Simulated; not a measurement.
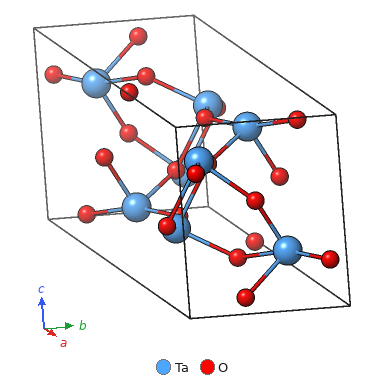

System: Ta₂O₅, space group C2/c (No. 15). The picture shows the conventional cell.

The given structure:
```
CELL_PARAMETERS angstrom
6.40838 -2.43423 0.03344
6.40838 2.43423 0.03344
-1.33728 0.00000 5.36168
ATOMIC_POSITIONS crystal
Ta 0.89513 0.38601 0.26743
Ta 0.61399 0.10487 0.23257
Ta 0.10487 0.61399 0.73257
Ta 0.38601 0.89513 0.76743
O 0.89698 0.10302 0.25000
O 0.10302 0.89698 0.75000
O 0.33642 0.44213 0.02256
O 0.55787 0.66358 0.47744
O 0.66358 0.55787 0.97744
O 0.44213 0.33642 0.52256
O 0.86564 0.72401 0.37195
O 0.27599 0.13436 0.12805
O 0.13436 0.27599 0.62805
O 0.72401 0.86564 0.87195
```

How it was computed, with an electronic-structure code: third-order Birch-Murnaghan fit to density functional energies at scaled volumes of the given relaxed cell, shape and atoms relaxed at each volume (as far as symmetry leaves them free); energies count from the fitted minimum; plane waves with PAW datasets, Γ-centred k mesh. Level: PBEsol, no spin polarisation.

```tsv
setting	value
wave cutoff	420 eV
k mesh	6×6×4
occupations	Gaussian
smearing width	0.02 eV
```

Predict the energy above the minimum and pressure against volume. The volume takes the values 10.887, 11.246, 11.605, 11.964, 12.323, 12.682, 13.160 Å³/atom.

A third-order Birch–Murnaghan fit gives V0 = 11.96 Å³/atom, B0 = 123 GPa. The energy above the minimum is 41.2 meV/atom at volume 10.887 Å³/atom and 41.0 meV/atom at 13.160 Å³/atom; the lowest computed point is at volume 11.964 Å³/atom (0.1 meV/atom), and no other minimum shows. The pressure falls from 13.18 GPa at volume 10.887 Å³/atom to −10.52 GPa at 13.160 Å³/atom, and changes sign near 11.96 Å³/atom.

```tsv
volume (Å³/atom)	energy above the minimum (meV/atom)	pressure (GPa)
10.887	41.2	13.18
11.246	17.5	8.11
11.605	4.3	3.85
11.964	0.1	-0.01
12.323	4.0	-3.47
12.682	15.3	-6.66
13.160	41.0	-10.52
```

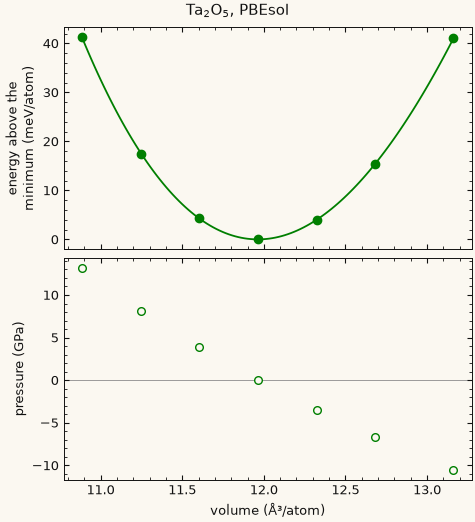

Wall times with 14 atoms in the input, where recorded: PBEsol cell relaxation, 76 s on 4 threads of Intel Xeon at 2.5 GHz (Skylake/Cascade Lake); PBEsol fixed-volume relaxation (6 runs), 3.3 to 5 min each on 4 threads of AMD EPYC (Zen 3). Launch command of the longest: `dft run input.yaml --threads 4 --pin off --max-ram 10240MiB --backend cpu --events-out ev --progress --plain --runs-dir out`. The times give a sense of scale, and aren't a controlled comparison. The hosts were shared with other jobs. The program was a development build.
